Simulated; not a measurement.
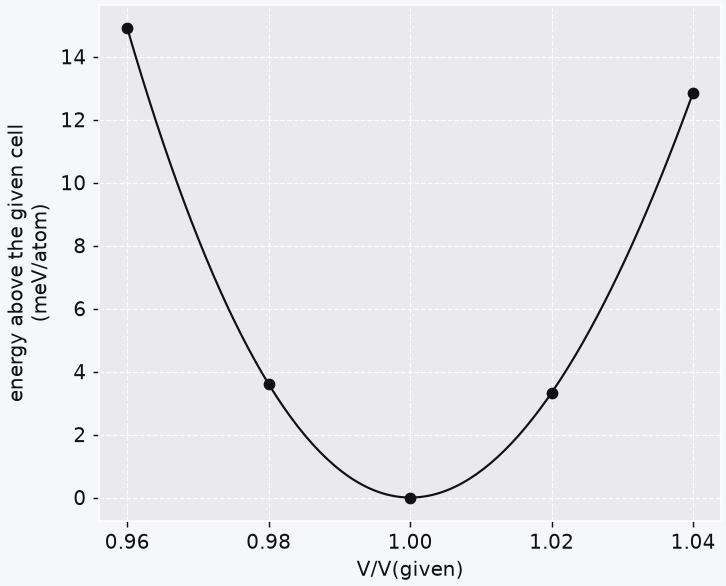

The figure shows the energy above the given cell against V/V(given) for LuB₂Ru₃, space group P6/mmm (No. 191).

Structure:
```yaml
crystal:
  lattice:
    - [5.54430, 0.00000, 0.00000]
    - [-2.77215, 4.80151, 0.00000]
    - [0.00000, 0.00000, 3.05647]
  atoms:
    - { symbol: Lu, position: [0.00000, 0.00000, 0.00000] }
    - { symbol: B, position: [0.33333, 0.66667, 0.00000] }
    - { symbol: B, position: [0.66667, 0.33333, 0.00000] }
    - { symbol: Ru, position: [0.50000, 0.00000, 0.50000] }
    - { symbol: Ru, position: [0.50000, 0.50000, 0.50000] }
    - { symbol: Ru, position: [0.00000, 0.50000, 0.50000] }
```

Calculation: plane-wave density functional theory, PAW datasets, Gaussian smearing 0.05 eV: equation of state, the given zero-pressure cell scaled in volume with shape and atoms relaxed (as far as symmetry leaves them free). Level: BLYP, no spin polarisation. The state reached is without moments.

- exact exchange fraction: 0
- fraction rule: fixed
- exchange screening: 0 1/Å
- wave cutoff: 420 eV
- k mesh: 6×6×8

V(given) is 13.56 Å³/atom.

From this curve and the settings, what does the calculation give for the pressure at the same points?

The pressure falls from 9.14 GPa at V/V(given) 0.96 to −7.32 GPa at 1.04, and changes sign near 1.00.

```
V/V(given)  pressure (GPa)
      0.96            9.14
      0.98            4.33
      1.00            0.02
      1.02           -3.85
      1.04           -7.32
```

Keep in mind: no spin-orbit coupling, which matters for these elements.

Run times: 5 of the runs behind this (BLYP fixed-volume relaxation; inputs of 6 atoms) took 3.1 to 4.7 s of wall time each (median 3.3 s), on 8 threads of Arm Neoverse V2. Launch command: `dft run input.yaml --threads 8 --pin off --max-ram 12288MiB --backend cpu --events-out ev --progress --plain --runs-dir out`. The hosts were shared, so the times are rough. The program was a development build.
